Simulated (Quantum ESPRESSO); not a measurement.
## SiO2: single-point calculation (part 1 of 2)

SiO2 (12 atoms in the cell), computed with Kohn-Sham DFT of a periodic cell, PBE, SG15 PBE 1.2, no spin polarisation (Quantum ESPRESSO 7.5).

The structure derives from an entry of the Crystallography Open Database. The volume is scaled by 0.94.

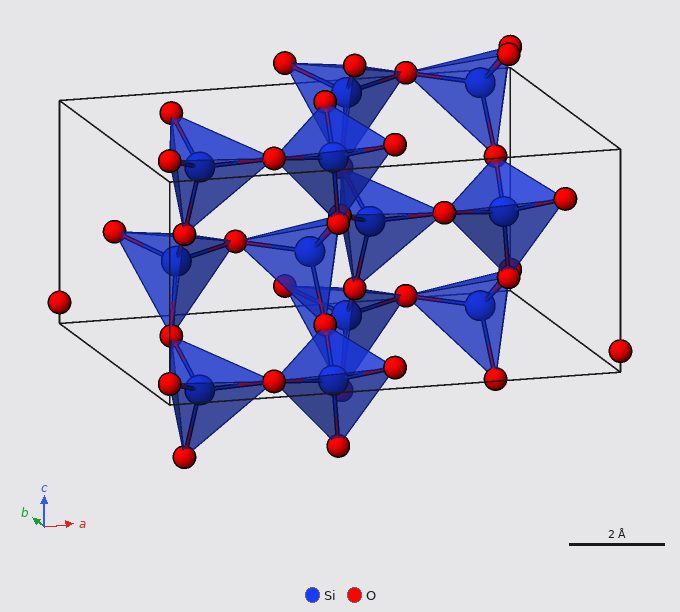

**Figure 1.** The structure as given in the input (polyhedral view of the cell 2 times as large as that of the calculation, set on its symmetry axes, seen slightly off an axis; polyhedra are completed across the faces of the cell).

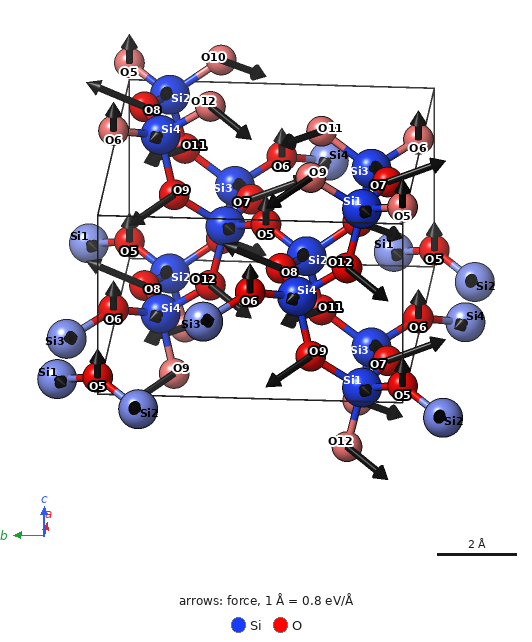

**Figure 2.** Forces on the atoms as black arrows (ball-and-stick view of the cell 2 times as large as that of the calculation, set on its symmetry axes, seen at an oblique angle; neighbours outside the cell are drawn fainter; atoms are numbered from 1 in the order of the input). The largest act on O7, O8 (1.30 eV/Å); O9, O10, O11, O12 (1.15 eV/Å); O5, O6 (0.63 eV/Å). The geometry is not a stationary point of this energy.

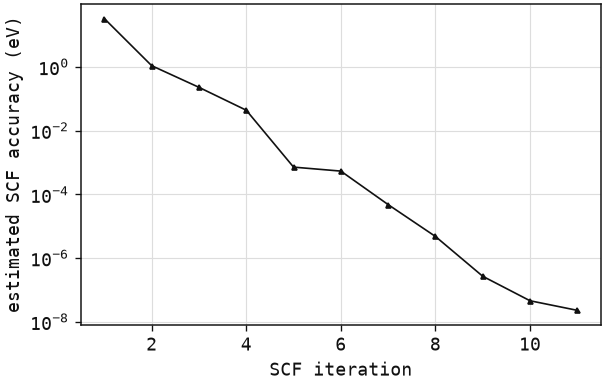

**Figure 3.** Convergence of the self-consistent field: estimated SCF accuracy against the iteration. The field takes 11 iterations in all.

The input that produced these results follows, with the program's output.

### Input
```
&CONTROL
  calculation = 'scf'
  prefix = 'pwscf'
  outdir = './tmp'
  pseudo_dir = './pseudo'
  tprnfor = .true.
  tstress = .true.
  disk_io = 'nowf'
/
&SYSTEM
  ibrav = 0
  nat = 12
  ntyp = 2
  ecutwfc = 88
  nbnd = 43
  occupations = 'smearing'
  smearing = 'fd'
  degauss = 0.00367493
/
&ELECTRONS
  conv_thr = 2.4d-09
  electron_maxstep = 120
  mixing_beta = 0.5
/
ATOMIC_SPECIES
Si    28.0850 Si_ONCV_PBE-1.2.upf
O     15.9990 O_ONCV_PBE-1.2.upf
CELL_PARAMETERS angstrom
  -5.0042156364    3.8977241473    2.4276592739
   5.0042156364   -3.8977241473    2.4276592739
   5.0042156364    3.8977241473   -2.4276592739
ATOMIC_POSITIONS crystal
Si     0.1434000000    0.8981700000    0.0415700000
Si     0.8566000000    0.1018300000    0.9584300000
Si     0.1434000000    0.6018300000    0.7452300000
Si     0.8566000000    0.3981700000    0.2547700000
O      0.9056900000    0.9056900000    0.0000000000
O      0.9056900000    0.4056900000    0.5000000000
O      0.0339000000    0.7084300000    0.8254700000
O      0.8829600000    0.2084300000    0.1745300000
O      0.1246400000    0.7359000000    0.2300800000
O      0.5058200000    0.8945600000    0.7699200000
O      0.1246400000    0.3945600000    0.8887400000
O      0.5058200000    0.2359000000    0.1112600000
K_POINTS automatic
4 4 4 0 0 0
```

Launched with:
```bash
OMP_NUM_THREADS=1 mpirun -n 2 pw.x -nk 2 -in pw.in > pw.out
```

### Output
```
This program is part of the open-source Quantum ESPRESSO suite
     for quantum simulation of materials; please cite
         "P. Giannozzi et al., J. Phys.:Condens. Matter 21 395502 (2009);
         "P. Giannozzi et al., J. Phys.:Condens. Matter 29 465901 (2017);
         "P. Giannozzi et al., J. Chem. Phys. 152 154105 (2020);
          URL
     in publications or presentations arising from this work. More details at

     Message from routine setup:
     using ibrav=0 with symmetry is DISCOURAGED, use correct ibrav instead

     K-points division:     npool     =       2
     Subspace diagonalization in iterative solution of the eigenvalue problem:
     a serial algorithm will be used

     G-vector sticks info
     --------------------
     sticks:   dense  smooth     PW     G-vecs:    dense   smooth      PW
     Sum        3093    3093    909               142649   142649   23185

     Using Slab Decomposition

     bravais-lattice index     =            0
     lattice parameter (alat)  =      12.8346  a.u.
     unit-cell volume          =    1278.1783 (a.u.)^3
     number of atoms/cell      =           12
     number of atomic types    =            2
     number of electrons       =        64.00
     number of Kohn-Sham states=           43
     kinetic-energy cutoff     =      88.0000  Ry
     charge density cutoff     =     352.0000  Ry
     scf convergence threshold =      2.4E-09
     mixing beta               =       0.5000
     number of iterations used =            8  plain     mixing
     Exchange-correlation= PBE
                           (   1   4   3   4   0   0   0)

     celldm(1)=  12.834560  celldm(2)=   0.000000  celldm(3)=   0.000000
     celldm(4)=   0.000000  celldm(5)=   0.000000  celldm(6)=   0.000000

     crystal axes: (cart. coord. in units of alat)
               a(1) = (  -0.736807   0.573890   0.357442 )
               a(2) = (   0.736807  -0.573890   0.357442 )
               a(3) = (   0.736807   0.573890  -0.357442 )

     reciprocal axes: (cart. coord. in units 2 pi/alat)
               b(1) = ( -0.000000  0.871246  1.398828 )
               b(2) = (  0.678604 -0.000000  1.398828 )
               b(3) = (  0.678604  0.871246  0.000000 )

     PseudoPot. # 1 for Si read from file:
     Si_ONCV_PBE-1.2.upf
     Pseudo is Norm-conserving, Zval =  4.0
     Generated using ONCVPSP code by D. R. Hamann
     Using radial grid of  602 points,  4 beta functions with:
                l(1) =   0
                l(2) =   0
                l(3) =   1
                l(4) =   1

     PseudoPot. # 2 for O  read from file:
     O_ONCV_PBE-1.2.upf
     Pseudo is Norm-conserving, Zval =  6.0
     Generated using ONCVPSP code by D. R. Hamann
     Using radial grid of  602 points,  4 beta functions with:
                l(1) =   0
                l(2) =   0
                l(3) =   1
                l(4) =   1

     atomic species   valence    mass     pseudopotential
     Si                4.00    28.08500     Si( 1.00)
     O                 6.00    15.99900     O ( 1.00)

      4 Sym. Ops. (no inversion) found ( 2 have fractional translation)

   Cartesian axes

     site n.     atom                  positions (alat units)
         1        Si     tau(   1) = (   0.5867491  -0.4092987   0.3574420  )
         2        Si     tau(   2) = (   0.1500582   0.9831891   0.0000000  )
         3        Si     tau(   3) = (   0.8868654   0.1645918  -0.0000000  )
         4        Si     tau(   4) = (  -0.1500582   0.4092987   0.3574420  )
         5        O      tau(   5) = (   0.0000000  -0.0000000   0.6474633  )
         6        O      tau(   6) = (   0.0000000   0.5738904   0.2900213  )
         7        O      tau(   7) = (   1.1052109   0.0866230  -0.0297177  )
         8        O      tau(   8) = (  -0.3684036   0.4872674   0.3277243  )
         9        O      tau(   9) = (   0.6199054  -0.2187556   0.2253529  )
        10        O      tau(  10) = (   0.8537091   0.2187556   0.2253529  )
        11        O      tau(  11) = (   0.8537091   0.3551349  -0.1320891  )
        12        O      tau(  12) = (  -0.1169018   0.2187556   0.2253529  )

     number of k points=    18  Fermi-Dirac smearing, width (Ry)=  0.0037
                       cart. coord. in units 2pi/alat
        k(    1) = (   0.0000000   0.0000000   0.0000000), wk =   0.0312500
        k(    2) = (   0.1696509   0.2178116   0.0000000), wk =   0.1250000
        k(    3) = (  -0.3393018  -0.4356232   0.0000000), wk =   0.0625000
        k(    4) = (   0.1696509  -0.0000000   0.3497071), wk =   0.1250000
        k(    5) = (   0.3393018   0.2178116   0.3497071), wk =   0.2500000
        k(    6) = (  -0.1696509  -0.4356232   0.3497071), wk =   0.2500000
        k(    7) = (   0.0000000  -0.2178116   0.3497071), wk =   0.1250000
        k(    8) = (  -0.3393018   0.0000000  -0.6994141), wk =   0.0625000
        k(    9) = (  -0.1696509   0.2178116  -0.6994141), wk =   0.2500000
        k(   10) = (  -0.6786035  -0.4356232  -0.6994141), wk =   0.0625000
        k(   11) = (   0.3393018   0.4356232   0.6994141), wk =   0.0625000
        k(   12) = (   0.0000000   0.0000000   0.6994141), wk =   0.0625000
        k(   13) = (  -0.6786035  -0.2178116  -0.3497071), wk =   0.1250000
        k(   14) = (  -0.5089526   0.0000000  -0.3497071), wk =   0.1250000
        k(   15) = (   0.0000000   0.4356232   0.0000000), wk =   0.0625000
        k(   16) = (  -0.5089526  -0.2178116   0.0000000), wk =   0.1250000
        k(   17) = (  -0.3393018   0.0000000   0.0000000), wk =   0.0625000
        k(   18) = (  -0.6786035  -0.8712464  -1.3988282), wk =   0.0312500

     Dense  grid:   142649 G-vectors     FFT dimensions: (  80,  80,  80)

     Initial potential from superposition of free atoms

     starting charge      63.8075, renormalised to      64.0000
     Starting wfcs are random

     Self-consistent Calculation

     iteration #  1     ecut=    88.00 Ry     beta= 0.50
     Davidson diagonalization with overlap
     ethr =  1.00E-02,  avg # of iterations = 11.8

     total energy              =    -287.80551626 Ry
     estimated scf accuracy    <       2.40134157 Ry

     iteration #  2     ecut=    88.00 Ry     beta= 0.50
     Davidson diagonalization with overlap
     ethr =  3.75E-03,  avg # of iterations =  2.0

     total energy              =    -288.32348960 Ry
     estimated scf accuracy    <       0.07752837 Ry

     iteration #  3     ecut=    88.00 Ry     beta= 0.50
     Davidson diagonalization with overlap
     ethr =  1.21E-04,  avg # of iterations =  7.4

     total energy              =    -288.33156601 Ry
     estimated scf accuracy    <       0.01662022 Ry

     iteration #  4     ecut=    88.00 Ry     beta= 0.50
     Davidson diagonalization with overlap
     ethr =  2.60E-05,  avg # of iterations =  4.4

     total energy              =    -288.33289936 Ry
     estimated scf accuracy    <       0.00323417 Ry

     iteration #  5     ecut=    88.00 Ry     beta= 0.50
     Davidson diagonalization with overlap
     ethr =  5.05E-06,  avg # of iterations =  5.4

     total energy              =    -288.33343135 Ry
     estimated scf accuracy    <       0.00005323 Ry

     iteration #  6     ecut=    88.00 Ry     beta= 0.50
     Davidson diagonalization with overlap
     ethr =  8.32E-08,  avg # of iterations =  3.0

     total energy              =    -288.33345388 Ry
     estimated scf accuracy    <       0.00003949 Ry

     iteration #  7     ecut=    88.00 Ry     beta= 0.50
     Davidson diagonalization with overlap
     ethr =  6.17E-08,  avg # of iterations =  2.0

     total energy              =    -288.33346492 Ry
     estimated scf accuracy    <       0.00000352 Ry

     iteration #  8     ecut=    88.00 Ry     beta= 0.50
     Davidson diagonalization with overlap
     ethr =  5.51E-09,  avg # of iterations =  2.0

     total energy              =    -288.33346584 Ry
     estimated scf accuracy    <       0.00000035 Ry

     iteration #  9     ecut=    88.00 Ry     beta= 0.50
     Davidson diagonalization with overlap
     ethr =  5.41E-10,  avg # of iterations =  2.0

     total energy              =    -288.33346588 Ry
     estimated scf accuracy    <       0.00000002 Ry

     iteration # 10     ecut=    88.00 Ry     beta= 0.50
     Davidson diagonalization with overlap
     ethr =  2.58E-11,  avg # of iterations =  3.9

     total energy              =    -288.33346589 Ry
     estimated scf accuracy    <          3.4E-09 Ry

     iteration # 11     ecut=    88.00 Ry     beta= 0.50
     Davidson diagonalization with overlap
     ethr =  5.39E-12,  avg # of iterations =  1.0

     End of self-consistent calculation

          k = 0.0000 0.0000 0.0000 ( 17833 PWs)   bands (ev):
```

The PBE single point behind this (12 atoms in its input) took 2.9 min on 2 MPI ranks of Arm Neoverse V2. The host was shared with other jobs.
